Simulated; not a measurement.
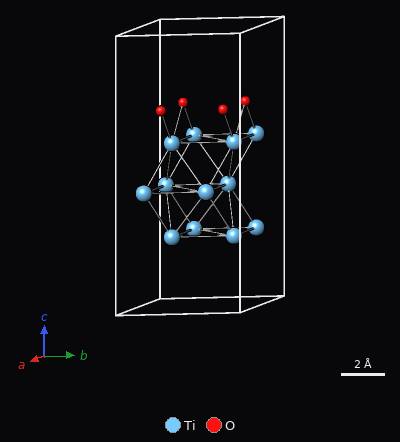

Figure 1. The input geometry (ball-and-stick view of the 2 × 2 repeat of the cell, with the vacuum cut short, seen slightly off an axis). An atom can appear more than once, as a periodic image.

## Geometry relaxation of Ti₃O (part 1 of 3)

Ti₃O (slab, 4 atoms in the cell), computed with DFT, r2SCAN, plane waves, PAW, spin-polarised.

The structure derives from an entry of the Crystallography Open Database. Some settings of this run were made unusual or wrong on purpose. The input holds or restrains some coordinates.

## Input file
```yaml
crystal:
  lattice:
    - [2.9357969418, 0.0, 0.0]
    - [-1.4678984709, 2.542474732, 0.0]
    - [0.0, 0.0, 23.6361929089]
  atoms:
    - { symbol: Ti, position: [0.3333333333, 0.6666666667, 0.3596179821] }
    - { symbol: Ti, position: [0.6666666667, 0.3333333333, 0.4531964174] }
    - { symbol: Ti, position: [0.3333333333, 0.6666666667, 0.5467425937] }
    - { symbol: O, position: [-0.1666666667, -0.3333333333, 0.6195123501] }
basis:
  ecutwfc: 500
kpoints:
  mp_grid: { grid: [12, 12, 1] }
hamiltonian:
  xc: r2scan
scf:
  occupations: { method: gaussian, width: 0.1 }
  max_iter: 60
output:
  forces: true
  eigenvalues: true
relax:
  adjacent_minimum: "off"
  f_tol: 0.03
  max_steps: 70
  constraints: [{ sites: [0] }]
efield:
  axis: 3
  dipole_correction: true
  ramp_width: 0.04
magnetization:
  spin_polarized: true
  initial_magnetization: 1
```

Command:
```bash
dft run input.yaml --threads 2 --pin off --max-ram 5120MiB --backend cpu --events-out ev --progress --plain --runs-dir out
```

## Output
```
The last accepted step is kept in [file] (removed where the run ends without a failure and the disk answers)
Engine: dft, x86_64-unknown-linux-gnu
Pseudopotentials: kind: paw
Pseudopotential: Ti, paw, valence charge 12, recommended cutoff 500 eV (meta_gga), Ti.paw
Pseudopotential: O, paw, valence charge 6, recommended cutoff 500 eV (meta_gga), O.paw
Functional definition: r2SCAN
  parameter k0 = 0.174
  parameter k1 = 0.065
  parameter a1 = 4.9479
  exchange = r2scan_x(k0 = k0, k1 = k1, a1 = a1)
  correlation = r2scan_c
Crystal: 4 atoms, lattice volume = 176.425 Å³
Basis set: ecut = 500 eV, 4539 PW (Γ), exchange–correlation on 96×96×720 points (64 copies of the dense FFT grid, shifted against one another)
Bands: 26, of which v1, the nominal top of the filled ones, is band 21 counted from 1 (20 counted from 0)
Symmetry: 2 space group operations
k-points: 43 of 144 (time reversal used)
Non-local potential: Ti, projectors of the file, l = 0: 3, l = 1: 2, l = 2: 3, l = 3: 1
Non-local potential: O, projectors of the file, l = 0: 2, l = 1: 2, l = 2: 1
PAW form: soft (Blöchl's): semilocal exchange-correlation on the pseudo side does not see the compensation charge
PAW frozen core: Ti, regenerated for the run's functional (the file was generated under x = pbe(κ = 0.804, μ = 0.2195149727645171), c = pbe(β = 0.06672455060314922))
PAW frozen core: O, regenerated for the run's functional (the file was generated under x = pbe(κ = 0.804, μ = 0.2195149727645171), c = pbe(β = 0.06672455060314922))
PAW one-centre angular grid: Ti, 590 points (default); XC on 160 Gauss nodes
PAW one-centre angular grid: O, 302 points (default); XC on 160 Gauss nodes
Initial density: superposition of atomic densities (neutral atoms: chi_scale 0, normalization atom)
Starting moments: Σ|m| = 1 μB on 4 of 4 sites
Initial wavefunctions: pseudopotential atomic-orbital guess
Functional: x = r2scan, c = r2scan; τ floored in thin density (d = 2e-4 eV/Å³)
SCF iter   1: F=—  HF=-8079.121146 eV  |F-HF|=—  |Δ(HF+E_count)|=         —  Δρ=2.81e-2 (↑2.81e-2 ↓2.46e-2)  dr2=2.14e1  dr2_τ=5.34e-2  dr2_m=2.68e-2  M=1.000 μB ∫|m|=1.004 μB  β_m=1.00  ethr=3.10e-3  p=-0.000 e·Å  D=-8.07e-7 V/Å  ΔV_dip=0.00 eV  dr2_dipole=5.96e0  V_vac-E_F(+/−)=7.66/7.66 eV  ⟨swp⟩=8.0  Hψ=11808  notcnv=0
Mixer restart at iter 1: flushing history
efield: sawtooth ramp at fractional position 0.9696 (placed from the atoms, in the widest stretch of the axis that holds none; the zero of the levels goes with the place), width 0.0400; the density the first Hamiltonian is built on has a dipole p = -0.000 e·Å; the dipole correction subtracts the counter field D = -8.07e-7 V/Å, which shifts the + side's vacuum level by +0.00 eV against the − side's; the planar-averaged density in the ramp window peaks in size at 2.1e-6 e/Å³
preconditioner: auto → LDOS  [metal: Δε(μ)=0.008 eV  Ē_g=3.297 eV  σ=0.100 eV  W_gap=0.04  n_scr=16 (ndim 8)  ℏωp=11.2 eV  f_vac=0.587  D(μ)=4.81/eV (n_scr^D=16)]
spin=Collinear: LDOS preconditioning applied to the charge; magnetization (m = ρ↑ − ρ↓) channel mixes plain (no charge-response kernel on spin).
SCF iter   2: F=—  HF=-8078.774620 eV  |F-HF|=—  |Δ(HF+E_count)|=         —  Δρ=1.47e-2 (↑1.47e-2 ↓1.42e-2)  dr2=9.53e0  dr2_τ=1.14e-2  dr2_m=8.66e-3  M=0.991 μB ∫|m|=1.028 μB  β_m=1.00  ethr=3.10e-3  p=-0.054 e·Å  D=-5.53e-2 V/Å  ΔV_dip=1.31 eV  dr2_dipole=3.58e0  V_vac-E_F(+/−)=7.95/6.64 eV  ⟨swp⟩=3.7  Hψ=5527  notcnv=0  defer=19
Mixer restart at iter 2: flushing history
SCF iter   3: F=—  HF=-8078.878912 eV  |F-HF|=—  |Δ(HF+E_count)|=   1.04e-1  Δρ=9.56e-3 (↑9.24e-3 ↓9.56e-3)  dr2=4.45e0  dr2_τ=4.70e-3  dr2_m=1.12e-2  M=1.112 μB ∫|m|=1.181 μB  β_m=0.76  ethr=3.10e-3  p=-0.090 e·Å  D=-9.26e-2 V/Å  ΔV_dip=2.19 eV  dr2_dipole=1.85e0  V_vac-E_F(+/−)=8.23/6.04 eV  ⟨swp⟩=2.4  Hψ=3364  notcnv=0  defer=19  κ⁻¹=1.0e0(r=1)
SCF iter   4: F=—  HF=-8078.860020 eV  |F-HF|=—  |Δ(HF+E_count)|=   1.89e-2  Δρ=6.78e-3 (↑4.89e-3 ↓6.78e-3)  dr2=2.10e-1  dr2_τ=2.58e-3  dr2_m=8.87e-3  M=1.451 μB ∫|m|=1.612 μB  β_m=1.00  ethr=3.10e-3  p=-0.175 e·Å  D=-1.80e-1 V/Å  ΔV_dip=4.25 eV  dr2_dipole=4.32e-3  V_vac-E_F(+/−)=8.97/4.73 eV  ⟨swp⟩=3.0  Hψ=4174  notcnv=0  defer=12  κ⁻¹=7.3e-3(r=2)
SCF iter   5: F=—  HF=-8079.064578 eV  |F-HF|=—  |Δ(HF+E_count)|=         —  Δρ=5.24e-3 (↑4.67e-3 ↓5.24e-3)  dr2=5.97e-2  dr2_τ=2.23e-3  dr2_m=2.92e-2  M=1.739 μB ∫|m|=1.943 μB  β_m=1.00  ethr=5.00e-4  p=-0.167 e·Å  D=-1.71e-1 V/Å  ΔV_dip=4.05 eV  dr2_dipole=5.14e-3  V_vac-E_F(+/−)=8.92/4.87 eV  ⟨swp⟩=3.3  Hψ=4344  notcnv=0  defer=12  κ⁻¹=7.3e-3(r=2)
SCF iter   6: F=—  HF=-8079.102801 eV  |F-HF|=—  |Δ(HF+E_count)|=   3.82e-2  Δρ=4.05e-3 (↑3.90e-3 ↓4.05e-3)  dr2=4.48e-2  dr2_τ=1.23e-3  dr2_m=1.80e-2  M=1.981 μB ∫|m|=2.248 μB  β_m=1.00  ethr=1.42e-4  p=-0.176 e·Å  D=-1.80e-1 V/Å  ΔV_dip=4.26 eV  dr2_dipole=2.60e-4  V_vac-E_F(+/−)=8.95/4.69 eV  ⟨swp⟩=2.4  Hψ=3847  notcnv=0  defer=14  κ⁻¹=9.0e-4(r=3)
SCF iter   7: F=—  HF=-8079.137334 eV  |F-HF|=—  |Δ(HF+E_count)|=   3.45e-2  Δρ=2.78e-3 (↑2.78e-3 ↓2.40e-3)  dr2=4.23e-2  dr2_τ=4.13e-4  dr2_m=5.83e-3  M=2.159 μB ∫|m|=2.483 μB  β_m=1.00  ethr=1.07e-4  p=-0.180 e·Å  D=-1.84e-1 V/Å  ΔV_dip=4.35 eV  dr2_dipole=6.68e-4  V_vac-E_F(+/−)=8.92/4.57 eV  ⟨swp⟩=2.4  Hψ=3328  notcnv=0  defer=13  κ⁻¹=4.4e-4(r=4)
SCF iter   8: F=—  HF=-8079.144478 eV  |F-HF|=—  |Δ(HF+E_count)|=   7.14e-3  Δρ=1.29e-3 (↑1.29e-3 ↓1.23e-3)  dr2=1.62e-2  dr2_τ=6.68e-5  dr2_m=5.62e-4  M=2.229 μB ∫|m|=2.626 μB  β_m=1.00  ethr=1.01e-4  p=-0.189 e·Å  D=-1.94e-1 V/Å  ΔV_dip=4.58 eV  dr2_dipole=5.01e-4  V_vac-E_F(+/−)=8.89/4.31 eV  ⟨swp⟩=3.0  Hψ=4008  notcnv=0  defer=19  κ⁻¹=2.4e-4(r=5)
SCF iter   9: F=—  HF=-8079.151439 eV  |F-HF|=—  |Δ(HF+E_count)|=   6.96e-3  Δρ=7.27e-4 (↑7.23e-4 ↓7.27e-4)  dr2=2.37e-3  dr2_τ=3.49e-5  dr2_m=3.37e-4  M=2.182 μB ∫|m|=2.608 μB  β_m=1.00  ethr=3.87e-5  p=-0.195 e·Å  D=-2.00e-1 V/Å  ΔV_dip=4.73 eV  dr2_dipole=4.07e-4  V_vac-E_F(+/−)=8.84/4.11 eV  ⟨swp⟩=3.0  Hψ=4534  notcnv=0  defer=25  κ⁻¹=9.0e-5(r=6)
SCF iter  10: F=—  HF=-8079.152283 eV  |F-HF|=—  |Δ(HF+E_count)|=   8.44e-4  Δρ=5.70e-4 (↑5.70e-4 ↓5.46e-4)  dr2=6.94e-4  dr2_τ=2.39e-5  dr2_m=3.90e-4  M=2.204 μB ∫|m|=2.674 μB  β_m=1.00  ethr=5.63e-6  p=-0.200 e·Å  D=-2.05e-1 V/Å  ΔV_dip=4.85 eV  dr2_dipole=2.13e-4  V_vac-E_F(+/−)=8.84/3.99 eV  ⟨swp⟩=3.2  Hψ=4509  notcnv=0  defer=26  κ⁻¹=2.7e-5(r=7)
SCF iter  11: F=—  HF=-8079.153661 eV  |F-HF|=—  |Δ(HF+E_count)|=   1.38e-3  Δρ=2.15e-4 (↑2.15e-4 ↓2.05e-4)  dr2=1.37e-4  dr2_τ=2.83e-6  dr2_m=2.56e-5  M=2.187 μB ∫|m|=2.631 μB  β_m=1.00  ethr=1.65e-6  p=-0.201 e·Å  D=-2.06e-1 V/Å  ΔV_dip=4.87 eV  dr2_dipole=1.92e-5  V_vac-E_F(+/−)=8.85/3.99 eV  ⟨swp⟩=3.0  Hψ=4367  notcnv=0  defer=26  κ⁻¹=6.9e-6(r=8)
SCF iter  12: F=—  HF=-8079.153894 eV  |F-HF|=—  |Δ(HF+E_count)|=   2.33e-4  Δρ=1.42e-4 (↑1.41e-4 ↓1.42e-4)  dr2=2.87e-5  dr2_τ=1.50e-6  dr2_m=2.19e-5  M=2.186 μB ∫|m|=2.626 μB  β_m=1.00  ethr=3.25e-7  p=-0.201 e·Å  D=-2.06e-1 V/Å  ΔV_dip=4.87 eV  dr2_dipole=2.52e-6  V_vac-E_F(+/−)=8.85/3.98 eV  ⟨swp⟩=3.5  Hψ=4815  notcnv=0  defer=27  κ⁻¹=1.4e-6(r=8)
SCF iter  13: F=—  HF=-8079.153965 eV  |F-HF|=—  |Δ(HF+E_count)|=   7.15e-5  Δρ=7.18e-5 (↑7.18e-5 ↓5.87e-5)  dr2=1.99e-5  dr2_τ=2.92e-7  dr2_m=3.39e-6  M=2.190 μB ∫|m|=2.630 μB  β_m=1.00  ethr=6.83e-8  p=-0.201 e·Å  D=-2.06e-1 V/Å  ΔV_dip=4.87 eV  dr2_dipole=3.94e-6  V_vac-E_F(+/−)=8.85/3.98 eV  ⟨swp⟩=2.4  Hψ=3998  notcnv=0  defer=27  κ⁻¹=4.3e-5(r=8)
SCF iter  14: F=-8079.153977 eV  HF=-8079.153978 eV  |F-HF|=6.81e-7  |Δ(HF+E_count)|=   1.23e-5  Δρ=2.70e-5 (↑1.90e-5 ↓2.70e-5)  dr2=3.34e-6  dr2_τ=3.98e-8  dr2_m=4.51e-7  M=2.192 μB ∫|m|=2.634 μB  ethr=4.74e-8  p=-0.201 e·Å  D=-2.06e-1 V/Å  ΔV_dip=4.87 eV  dr2_dipole=6.30e-7  V_vac-E_F(+/−)=8.85/3.98 eV  ⟨swp⟩=8.6  Hψ=12972  notcnv=0
SCF 1 converged in 14 iterations: F = -8079.153977 eV  dr2 = 3.34e-6
  greatest PAW one-centre occupation: 1.001 electrons in one spin orbital (limit 2), on the Ti atom at site 0 (counted from 0), in its partial waves of l = 1
relax step   1: F+E_penalty+E_count = -8079.15397694 eV  Δ(F+E_penalty+E_count) = +0.000e0 eV  max|allowed force component| = 5.887e0 eV/Å  Δτ_max = 0.0000 Å  (14 SCF iters, dr2 threshold 2.25e-5 eV, accepted)
Initial density: handed on by an earlier stage of this run
Starting moments: Σ|m| = 1 μB on 4 of 4 sites; this step starts from the density that it was given
Initial wavefunctions: those handed on with the density
SCF iter   1: F=—  HF=-8080.326368 eV  |F-HF|=—  |Δ(HF+E_count)|=         —  Δρ=1.63e-2 (↑1.07e-2 ↓1.63e-2)  dr2=1.31e0  dr2_τ=9.37e-1  dr2_m=1.92e-1  M=1.944 μB ∫|m|=2.302 μB  β_m=1.00  ethr=3.10e-3  p=-0.201 e·Å  D=-2.06e-1 V/Å  ΔV_dip=4.87 eV  dr2_dipole=4.10e-1  V_vac-E_F(+/−)=8.57/3.70 eV  ⟨swp⟩=6.2  Hψ=9077  notcnv=0  defer=15
efield: sawtooth ramp at fractional position 0.9696 (handed on by an earlier solve), width 0.0400; the density the first Hamiltonian is built on has a dipole p = -0.201 e·Å; the dipole correction subtracts the counter field D = -2.06e-1 V/Å, which shifts the + side's vacuum level by +4.87 eV against the − side's; the planar-averaged density in the ramp window peaks in size at 4.3e-6 e/Å³
preconditioner: auto → LDOS  [metal: Δε(μ)=0.003 eV  Ē_g=3.419 eV  σ=0.100 eV  W_gap=0.02  n_scr=16 (ndim 8)  ℏωp=11.2 eV  f_vac=0.604  D(μ)=3.51/eV (n_scr^D=14)]
spin=Collinear: LDOS preconditioning applied to the charge; magnetization (m = ρ↑ − ρ↓) channel mixes plain (no charge-response kernel on spin).
SCF iter   2: F=—  HF=-8081.231064 eV  |F-HF|=—  |Δ(HF+E_count)|=   9.05e-1  Δρ=9.57e-3 (↑4.86e-3 ↓9.57e-3)  dr2=3.36e-1  dr2_τ=4.70e-3  dr2_m=4.71e-2  M=1.948 μB ∫|m|=2.224 μB  β_m=1.00  ethr=3.10e-3  p=-0.174 e·Å  D=-1.78e-1 V/Å  ΔV_dip=4.21 eV  dr2_dipole=6.99e-2  V_vac-E_F(+/−)=8.04/3.83 eV  ⟨swp⟩=2.0  Hψ=4100  notcnv=0  defer=24  κ⁻¹=1.0e0(r=1)
SCF iter   3: F=—  HF=-8081.377603 eV  |F-HF|=—  |Δ(HF+E_count)|=   1.47e-1  Δρ=4.47e-3 (↑3.68e-3 ↓4.47e-3)  dr2=8.89e-2  dr2_τ=1.29e-3  dr2_m=1.01e-2  M=2.007 μB ∫|m|=2.257 μB  β_m=1.00  ethr=7.99e-4  p=-0.165 e·Å  D=-1.69e-1 V/Å  ΔV_dip=4.00 eV  dr2_dipole=1.79e-2  V_vac-E_F(+/−)=7.90/3.90 eV  ⟨swp⟩=2.3  Hψ=3462  notcnv=0  defer=25  κ⁻¹=6.1e-2(r=2)
SCF iter   4: F=—  HF=-8081.409734 eV  |F-HF|=—  |Δ(HF+E_count)|=   3.21e-2  Δρ=2.26e-3 (↑2.26e-3 ↓1.68e-3)  dr2=1.56e-2  dr2_τ=2.50e-4  dr2_m=8.65e-4  M=2.087 μB ∫|m|=2.361 μB  β_m=1.00  ethr=2.12e-4  p=-0.160 e·Å  D=-1.64e-1 V/Å  ΔV_dip=3.89 eV  dr2_dipole=1.84e-3  V_vac-E_F(+/−)=7.86/3.97 eV  ⟨swp⟩=2.4  Hψ=3922  notcnv=0  defer=25  κ⁻¹=2.9e-3(r=3)
SCF iter   5: F=—  HF=-8081.412738 eV  |F-HF|=—  |Δ(HF+E_count)|=   3.00e-3  Δρ=6.63e-4 (↑6.63e-4 ↓6.34e-4)  dr2=1.25e-3  dr2_τ=3.03e-5  dr2_m=2.05e-4  M=2.149 μB ∫|m|=2.471 μB  β_m=1.00  ethr=3.72e-5  p=-0.160 e·Å  D=-1.64e-1 V/Å  ΔV_dip=3.89 eV  dr2_dipole=3.45e-6  V_vac-E_F(+/−)=7.90/4.01 eV  ⟨swp⟩=3.2  Hψ=4747  notcnv=0  defer=26  κ⁻¹=9.0e-4(r=4)
SCF iter   6: F=—  HF=-8081.415334 eV  |F-HF|=—  |Δ(HF+E_count)|=   2.60e-3  Δρ=3.67e-4 (↑3.67e-4 ↓3.63e-4)  dr2=4.14e-4  dr2_τ=7.51e-6  dr2_m=5.48e-5  M=2.164 μB ∫|m|=2.503 μB  β_m=1.00  ethr=2.98e-6  p=-0.161 e·Å  D=-1.65e-1 V/Å  ΔV_dip=3.90 eV  dr2_dipole=2.61e-6  V_vac-E_F(+/−)=7.92/4.01 eV  ⟨swp⟩=3.2  Hψ=4106  notcnv=0  defer=26  κ⁻¹=1.1e-4(r=5)
SCF iter   7: F=—  HF=-8081.416264 eV  |F-HF|=—  |Δ(HF+E_count)|=   9.30e-4  Δρ=2.05e-4 (↑1.78e-4 ↓2.05e-4)  dr2=1.02e-4  dr2_τ=2.28e-6  dr2_m=1.64e-5  M=2.174 μB ∫|m|=2.531 μB  β_m=1.00  ethr=9.87e-7  p=-0.162 e·Å  D=-1.66e-1 V/Å  ΔV_dip=3.92 eV  dr2_dipole=3.72e-7  V_vac-E_F(+/−)=7.93/4.01 eV  ⟨swp⟩=2.9  Hψ=4419  notcnv=0  defer=26  κ⁻¹=1.3e-5(r=6)
SCF iter   8: F=—  HF=-8081.416373 eV  |F-HF|=—  |Δ(HF+E_count)|=   1.09e-4  Δρ=9.36e-5 (↑9.36e-5 ↓7.77e-5)  dr2=2.93e-5  dr2_τ=3.81e-7  dr2_m=4.03e-6  M=2.177 μB ∫|m|=2.545 μB  β_m=1.00  ethr=2.43e-7  p=-0.162 e·Å  D=-1.66e-1 V/Å  ΔV_dip=3.92 eV  dr2_dipole=5.47e-8  V_vac-E_F(+/−)=7.93/4.01 eV  ⟨swp⟩=3.0  Hψ=4643  notcnv=0  defer=26  κ⁻¹=2.8e-6(r=7)
SCF iter   9: F=-8081.416448 eV  HF=-8081.416435 eV  |F-HF|=1.30e-5  |Δ(HF+E_count)|=   6.21e-5  Δρ=4.00e-5 (↑4.00e-5 ↓3.56e-5)  dr2=3.25e-6  dr2_τ=8.17e-8  dr2_m=6.94e-7  M=2.179 μB ∫|m|=2.551 μB  ethr=6.98e-8  p=-0.162 e·Å  D=-1.66e-1 V/Å  ΔV_dip=3.92 eV  dr2_dipole=1.78e-7  V_vac-E_F(+/−)=7.93/4.01 eV  ⟨swp⟩=10.1  Hψ=10366  notcnv=0
SCF 2 converged in 9 iterations: F = -8081.416448 eV  dr2 = 3.25e-6
relax step   2: F+E_penalty+E_count = -8081.41644815 eV  Δ(F+E_penalty+E_count) = -2.262e0 eV  max|allowed force component| = 4.992e0 eV/Å  Δτ_max = 0.1950 Å  (9 SCF iters, dr2 threshold 1.00e-4 eV, accepted)
[... from here on the SCF iterations and repeated set-up lines of each step are left out, up to the last step ...]
SCF 3 converged in 8 iterations: F = -8082.082333 eV  dr2 = 2.42e-5
relax step   3: F+E_penalty+E_count = -8082.08233311 eV  Δ(F+E_penalty+E_count) = -6.659e-1 eV  max|allowed force component| = 2.528e0 eV/Å  Δτ_max = 0.1949 Å  (8 SCF iters, dr2 threshold 1.00e-4 eV, accepted)
SCF 4 converged in 9 iterations: F = -8082.355060 eV  dr2 = 1.12e-6
relax step   4: F+E_penalty+E_count = -8082.35506046 eV  Δ(F+E_penalty+E_count) = -2.727e-1 eV  max|allowed force component| = 1.077e0 eV/Å  Δτ_max = 0.1965 Å  (9 SCF iters, dr2 threshold 1.00e-4 eV, accepted)
SCF 5 converged in 7 iterations: F = -8082.696897 eV  dr2 = 1.11e-5
relax step   5: F+E_penalty+E_count = -8082.69689702 eV  Δ(F+E_penalty+E_count) = -3.418e-1 eV  max|allowed force component| = 2.236e0 eV/Å  Δτ_max = 0.1956 Å  (7 SCF iters, dr2 threshold 1.00e-4 eV, accepted)
SCF 6 converged in 8 iterations: F = -8082.959592 eV  dr2 = 2.04e-6
relax step   6: F+E_penalty+E_count = -8082.95959162 eV  Δ(F+E_penalty+E_count) = -2.627e-1 eV  max|allowed force component| = 6.388e-2 eV/Å  Δτ_max = 0.2000 Å  (8 SCF iters, dr2 threshold 1.00e-4 eV, accepted)
SCF 7 converged in 10 iterations: F = -8082.963980 eV  dr2 = 8.08e-8
relax step   7: F+E_penalty+E_count = -8082.96398037 eV  Δ(F+E_penalty+E_count) = -4.389e-3 eV  max|allowed force component| = 5.174e-2 eV/Å  Δτ_max = 0.1324 Å  (10 SCF iters, accepted)
SCF 8 converged in 10 iterations: F = -8082.965042 eV  dr2 = 8.36e-9
relax step   8: F+E_penalty+E_count = -8082.96504222 eV  Δ(F+E_penalty+E_count) = -1.062e-3 eV  max|allowed force component| = 2.606e-2 eV/Å  Δτ_max = 0.0575 Å  (10 SCF iters, accepted)
SCF 9 converged in 13 iterations: F = -8082.972044 eV  dr2 = 4.89e-9
relax step   9: F+E_penalty+E_count = -8082.97204424 eV  Δ(F+E_penalty+E_count) = -7.002e-3 eV  max|allowed force component| = 5.254e-2 eV/Å  Δτ_max = 0.1952 Å  (13 SCF iters, accepted)
SCF 10 converged in 11 iterations: F = -8082.967881 eV  dr2 = 4.87e-8
relax step  10: F+E_penalty+E_count = -8082.96788086 eV  Δ(F+E_penalty+E_count) = +4.163e-3 eV  max|allowed force component| = 1.180e-1 eV/Å  Δτ_max = 0.1953 Å  (11 SCF iters, rejected (line search))
SCF 11 converged in 12 iterations: F = -8082.972026 eV  dr2 = 2.90e-9
relax step  11: F+E_penalty+E_count = -8082.97202642 eV  Δ(F+E_penalty+E_count) = +1.782e-5 eV  max|allowed force component| = 1.215e-1 eV/Å  Δτ_max = 0.0518 Å  (12 SCF iters, rejected (line search))
SCF 12 converged in 9 iterations: F = -8082.972737 eV  dr2 = 6.59e-8
relax step  12: F+E_penalty+E_count = -8082.97273697 eV  Δ(F+E_penalty+E_count) = -6.927e-4 eV  max|allowed force component| = 1.581e-2 eV/Å  Δτ_max = 0.0248 Å  (9 SCF iters, accepted)
```

The run behind this (4 atoms in its input) took 3.8 min (wall time) on 2 threads of AMD EPYC 9R45 (Zen 5), with a peak memory of 1.2 GiB. The host was shared, and the program was a development build.
